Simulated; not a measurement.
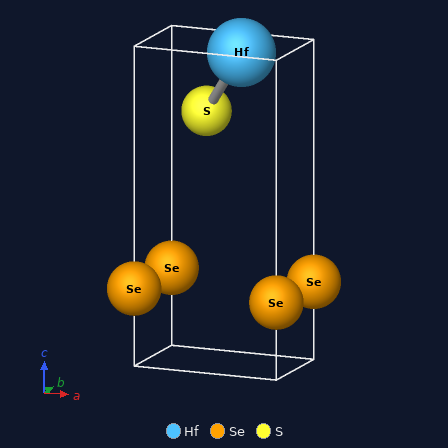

System: HfSeS, space group P3m1 (No. 156). The picture shows the cell.

The given structure:
```xyz
3
Lattice="3.7020 0.0000 0.0000 -1.8510 3.2061 0.0000 0.0000 0.0000 6.2832" Properties=species:S:1:pos:R:3 pbc="T T T"
Hf    1.8510    1.0687    6.2085
Se    0.0000    0.0000    1.5236
S     0.0000    2.1374    4.8342
```

Calculation: homogeneous strain of a crystal along one Voigt pattern with engineering shear, fractional coordinates fixed, by plane-wave density functional theory with PAW datasets, free energies less that of the undisturbed cell; scalar-relativistic. Level: LDA, no spin polarisation.

```csv
setting,value
wave cutoff,420 eV
k mesh,9×9×6
occupations,Gaussian
smearing width,0.05 eV
k shift,"(0, 0, 0) (mesh steps)"
start,as given
strain pattern,"(0, 0, 1, 0, 0, 0) (xx yy zz yz xz xy with engineering shear)"
```

Describe the result: the energy change against strain. The strain takes the values −0.1500, −0.0750, 0.0000, 0.0375, 0.1125, 0.1500.

The energy rises on both sides of the starting structure, which is therefore the lowest of these points. The energy change is 145 meV/atom at strain −0.1500 and 227 meV/atom at 0.1500; the lowest computed point is at strain 0.0000 (0 meV/atom), and no other minimum shows among the points.

| strain | energy change (meV/atom) |
| --- | --- |
| −0.1500 | 145 |
| −0.0750 | 18 |
| 0.0000 | 0 |
| 0.0375 | 27 |
| 0.1125 | 142 |
| 0.1500 | 227 |

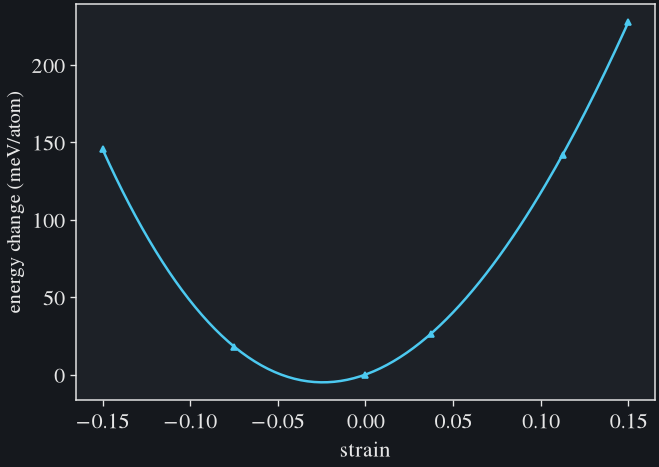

Keep in mind: odd k mesh can miss points on the zone edge; reference crystal is not relaxed.

Timing: 6 of the runs behind this (LDA single point; inputs of 3 atoms) took 12 to 15 s of wall time each (median 14 s), on one thread (processor not recorded). Launch command: `dft run input.yaml --threads 1 --pin off --max-ram 1228MiB --backend cpu --events-out ev --progress --plain --runs-dir out`. The program was a development build.
